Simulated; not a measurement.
A series of calculations on ZnS

## 1. Relaxation

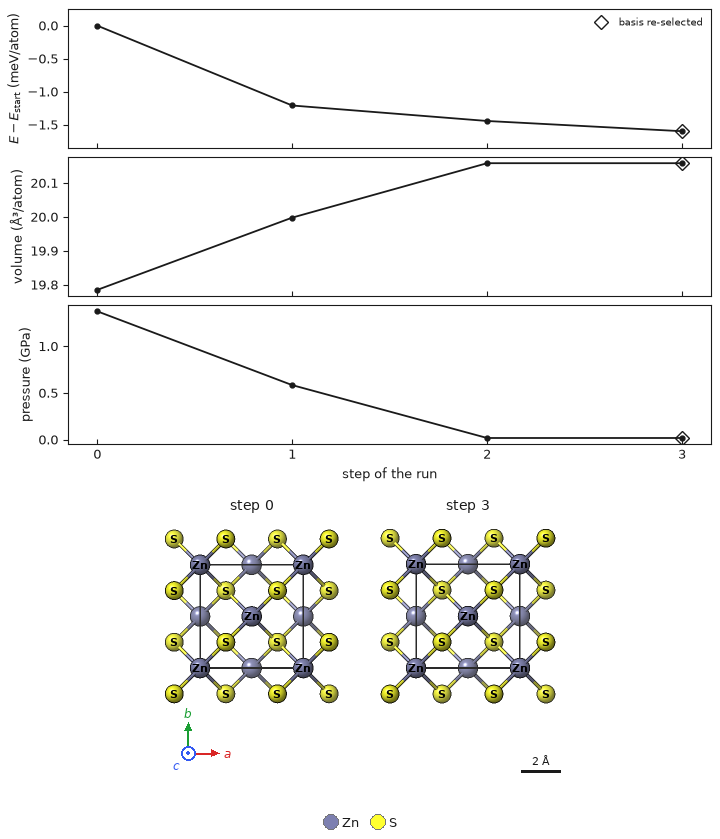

First and last geometry of a relaxation of a crystal of ZnS (set up in F-43m), with the history of the run. The picture is a ball-and-stick view of the conventional cell (4 times the calculation's cell), seen along the c axis. Lengths and directions refer to the drawn axes.

Computed with an electronic-structure code, DFT PBE, scalar-relativistic, plane waves, PAW.

The input:
```yaml
crystal:
  lattice:
    - [0.0, 2.70465, 2.70465]
    - [2.70465, 0.0, 2.70465]
    - [2.70465, 2.70465, 0.0]
  atoms:
    - { symbol: Zn, position: [0.0, 0.0, 0.0] }
    - { symbol: S, position: [0.75, 0.75, 0.75] }
basis:
  ecutwfc: 420
kpoints:
  mp_grid: { grid: [10, 10, 10] }
hamiltonian:
  xc: pbe
scf:
  occupations: { method: gaussian, width: 0.02 }
output:
  forces: true
  stress: true
  eigenvalues: true
relax:
  adjacent_minimum: "off"
  f_tol: 0.005
  max_steps: 80
  cell: { stress_tol: 0.05 }
```

Launched with:
```bash
dft run input.yaml --threads 1 --pin off --max-ram 2560MiB --backend cpu --events-out ev --progress --plain --runs-dir out
```

### Read the history and describe the run.

It converged. No atom moves by more than 0.005 Å relative to the cell. The drawn cell changes as follows: a = b = c 5.409 → 5.443 Å (+0.6 %); the volume changes by +1.9 %. Among the contacts that change: Zn1–S2 2.342 → 2.357 Å. The space group stays F-43m (No. 216). After 2 accepted moves (3 points after the start) the energy has fallen by 1.6 meV per atom. All forces vanish by symmetry, so only the cell relaxes. The pressure goes from 1.37 to 0.02 GPa. The SCF was repeated once at an unchanged geometry on a basis and grid sized afresh for the cell, which shifted the energy by 0.2 meV per atom at most.

```tsv
step	E − E(0), meV/atom	pressure, GPa	volume, Å³/atom	note
0	0.00	1.37	19.785	
1	-1.21	0.58	19.998	
2	-1.44	0.02	20.158	
3	-1.60	0.02	20.158	same geometry, new basis
```

## 2. Relaxation

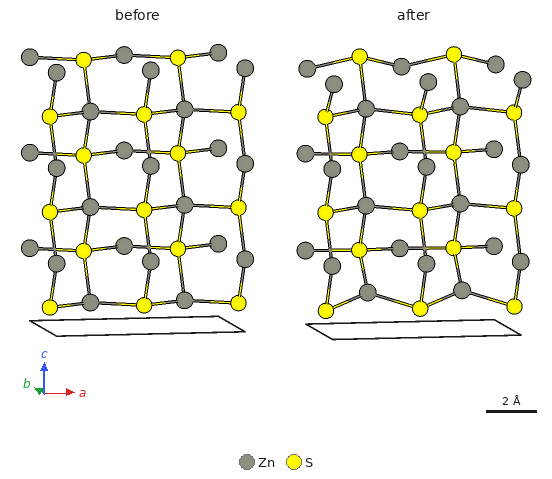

The structure of a slab of composition ZnS (cut from the F-43m phase) before (left) and after (right) a relaxation, at one scale.

Style: ball-and-stick. Shown: the 2 × 1 repeat of the cell, outlined in the plane, without the vacuum, slightly off an axis.

Case: (1 1 0) slab, atoms relaxed. The slab is the (1 1 0) face of ZnS.

These are results of DFT PBE, scalar-relativistic, plane waves, PAW, not measurements. Settings: plane-wave cutoff 420 eV; k-point mesh 7 × 5 × 1; occupations gaussian; smearing width 0.05 eV; no spin polarisation; dipole correction; atoms relaxed in a fixed cell; force threshold 0.02 eV/Å; at most 60 steps.

> Summarise the run.

The largest moves relative to the structure's centre, 0.52 Å, are those of Zn atoms. Largest moves by element: Zn 0.52 Å, S 0.14 Å. The cell doesn't change. Some distances before and after: S–Zn 2.357 → 2.275 Å, S–Zn 2.357 → 2.301 Å, S–Zn 2.357 → 2.404 Å, S–Zn 2.357 → 2.334 Å. Among the angles between lasting bonds that change: Zn–S–Zn 109.5° → 92.7°, Zn–S–Zn 109.5° → 96.0°, S–Zn–S 109.5° → 121.3°. After 4 accepted moves (5 points after the start) the energy has fallen by 0.955 eV per cell of the calculation. Largest force component: 1.2 eV/Å at the start, 0.014 eV/Å at the end. 1 step only repeated the SCF at the same geometry.

## 3. A change

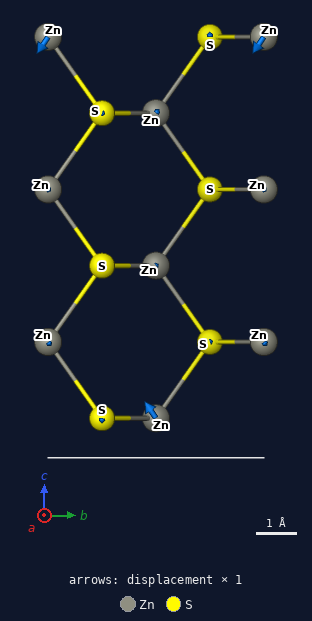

A (1 1 0) slab of ZnS as cut from the relaxed bulk. The blue arrows show how the atoms are displaced, at true length. A ball-and-stick model of the 2 × 1 repeat of the cell, outlined in the plane, without the vacuum, seen along the a axis.

The calculation used DFT PBE, scalar-relativistic, plane waves, PAW. (plane-wave cutoff 420 eV; occupations gaussian; no spin polarisation) The k-mesh is chosen for each cell (10×10×10, 7×5×1). Smearing widths differ between the runs.

Q: Describe the change and its computed effect.

A: The atoms of the slab are relaxed at the bulk's in-plane cell. The surface energy (mean of the two faces) falls from 0.78 to 0.42 J/m². The top spacing, between the ZnS and ZnS planes, goes from 1.92 to 1.73 Å (−9.9 %), the bottom one (ZnS to ZnS) from 1.92 to 1.73 Å (−9.9 %). The top plane rumples by 0.57 Å. The cell doesn't change. The largest moves relative to the structure's centre, 0.52 Å, are those of Zn atoms. By element the largest moves are Zn 0.52 Å, S 0.14 Å. Some distances before and after: S–Zn 2.357 → 2.275 to 2.404 Å.

Wall-clock times with 12 atoms in the input, where recorded: PBE single point, 72 s; PBE relaxation, 6.2 min. They ran on one thread of Arm Neoverse V1. This isn't a like-for-like benchmark. The hosts were shared, so the times are rough. The program was a development build.
